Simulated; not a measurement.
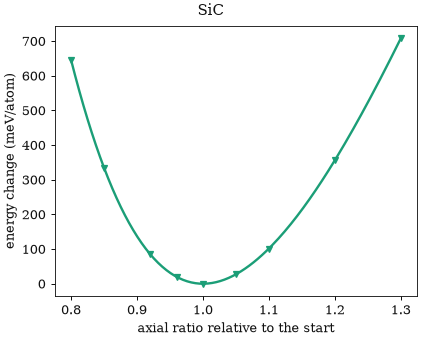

Plotted: energy change against relative axial ratio for SiC, space group P6_3mc (No. 186).

The given structure:
```
CELL_PARAMETERS angstrom
3.09199 0.00000 0.00000
-1.54599 2.67774 0.00000
0.00000 0.00000 5.07376
ATOMIC_POSITIONS crystal
Si 0.33333 0.66667 0.00456
Si 0.66667 0.33333 0.50456
C 0.33333 0.66667 0.38044
C 0.66667 0.33333 0.88044
```

How it was computed, with an electronic-structure code: deformation of a crystal at fixed volume, lengths along the axis scaled against those across it, fractional coordinates fixed, by plane-wave density functional theory with PAW datasets, free energies less that of the undisturbed cell, pressure positive in compression; scalar-relativistic. Level: PBE, no spin polarisation.

wave cutoff 420 eV; k mesh 12×12×6; occupations Gaussian; smearing width 0.05 eV; k shift (0, 0, 0) (mesh steps); start relaxed; path axial; axis direction (0, 0, 1) (Cartesian unit vector).

From this curve and the settings, what does the calculation give for the pressure and gap on the k mesh at the same points?

The pressure goes from 14.7 GPa at relative axial ratio 0.80 to 18.2 GPa at 1.30, not monotonically, with a low of 0.0 GPa at 1.00. The gap on the k mesh is zero at relative axial ratio 1.30 and open elsewhere, at most 2.401 eV at 0.96.

```csv
axial ratio relative to the start,pressure (GPa),gap on the k mesh (eV)
0.80,14.7,1.050
0.85,7.6,1.467
0.92,1.8,2.043
0.96,0.4,2.401
1.00,0.0,2.309
1.05,0.9,2.127
1.10,2.8,1.944
1.20,9.4,1.539
1.30,18.2,0.000
```

Keep in mind: gap closes along the scan on a mesh chosen for the insulator; the atomic fractions, and in a volume scan the shape, are frozen while scaling, which makes layered, chain and framework solids too stiff.

Time and hardware: 9 of the runs behind this (PBE single point; inputs of 4 atoms) needed 4.1 to 5.5 s of wall time each (median 4.4 s), on one thread of Intel Xeon Platinum 8259CL (Skylake/Cascade Lake). Launch command: `dft run input.yaml --threads 1 --pin off --max-ram 2560MiB --backend cpu --events-out ev --progress --plain --runs-dir out`. The hosts were shared, and the program was a development build.
